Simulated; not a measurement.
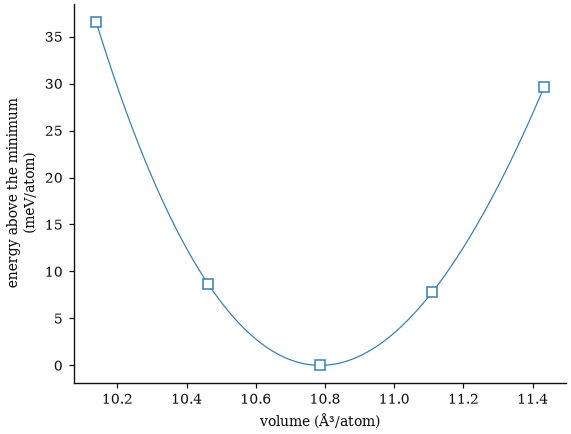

Plotted: energy above the minimum against volume.

Computed with an electronic-structure code: third-order Birch-Murnaghan fit to density functional energies at scaled volumes of the given relaxed cell, shape and atoms relaxed at each volume (as far as symmetry leaves them free); energies count from the fitted minimum; plane waves with PAW datasets, Γ-centred k mesh. Level: r2SCAN, no spin polarisation.

Question: For which of these solids was it computed?
A. Rb₃AuO, Pm-3m (No. 221)
B. ZrPbO₃, Pm-3m (No. 221)
C. HfO₂, Fm-3m (No. 225)

Answer: C, HfO₂: energy above the minimum from 0.0 meV/atom to 36.6 meV/atom, V0 10.79 Å³/atom, B0 271 GPa. The others give: ZrPbO₃, energy above the minimum from 0.0 meV/atom to 30.8 meV/atom, V0 14.39 Å³/atom, B0 170 GPa; Rb₃AuO, energy above the minimum from 0.0 meV/atom to 8.1 meV/atom, V0 33.44 Å³/atom, B0 18.4 GPa.

For Rb₃AuO, limits of the calculation: a crossing between the sampled k points may be missed.

Wall-clock times with 3 to 5 atoms in the input, where recorded: r2SCAN single point (12 runs), 3.4 to 34 s each; r2SCAN cell relaxation (3 runs), 10 to 85 s each. They ran on one thread of Arm Neoverse V2. This isn't a like-for-like benchmark. The hosts were shared with other jobs. The program was a development build.
